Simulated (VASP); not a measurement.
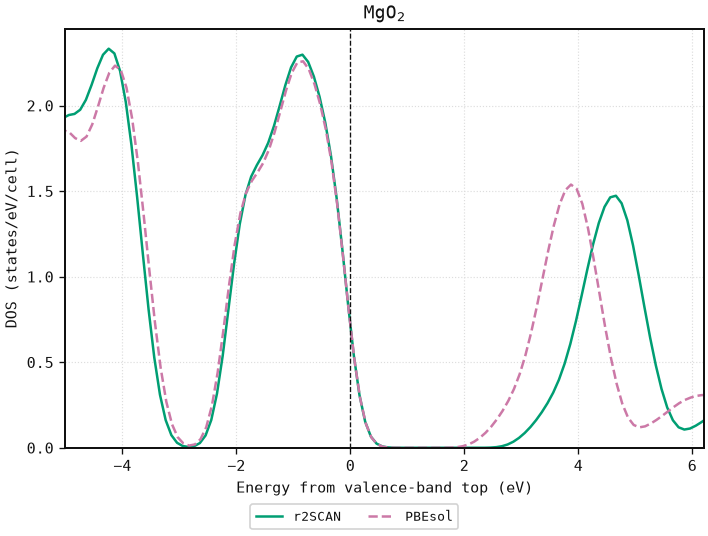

Total densities of states of MgO$_{2}$, space group R-3m, 3 atoms in the primitive cell (a = 3.210 Å, c = 10.482 Å (hexagonal axes)), by two methods on the same cell. The DOS curves are built from the levels of the k mesh with Gaussians 0.55 eV wide, which also blur the band edges; ripples of that width can come from the mesh. Each is counted from its own valence-band top.

### What changes from one method to the other?

r2SCAN gives a gap of 2.92 eV and PBEsol gives a gap of 2.21 eV.

Settings. r2SCAN: VASP PAW PBE potentials, release 64 (Mg, O), no spin polarisation, no spin-orbit coupling, 10×10×10 k mesh, 520 eV cutoff, Gaussian smearing of 0.02 eV (VASP 6.6.1). PBEsol: VASP PAW PBE potentials, release 64 (Mg, O), no spin polarisation, no spin-orbit coupling, 10×10×10 k mesh, 520 eV cutoff, Gaussian smearing of 0.02 eV (VASP).

Gaps are the smallest over all k points computed. The cell is at −5 GPa in PBEsol and −6 GPa in r2SCAN. The PAW data sets were made with another functional. LDA, GGA and most meta-GGA functionals understate gaps. The cell comes from a database of computed structures, and whether it is the stable form of this composition wasn't checked.

Wall times with 3 atoms in the input: PBEsol band structure, 52 s; r2SCAN band structure, 3.9 min. They ran on one MPI rank of Intel Xeon 6975P-C (Granite Rapids). Launch command: `mpirun -np 1 vasp_std > vasp.out`. This isn't a like-for-like benchmark. The hosts were shared with other jobs, which can slow a run.
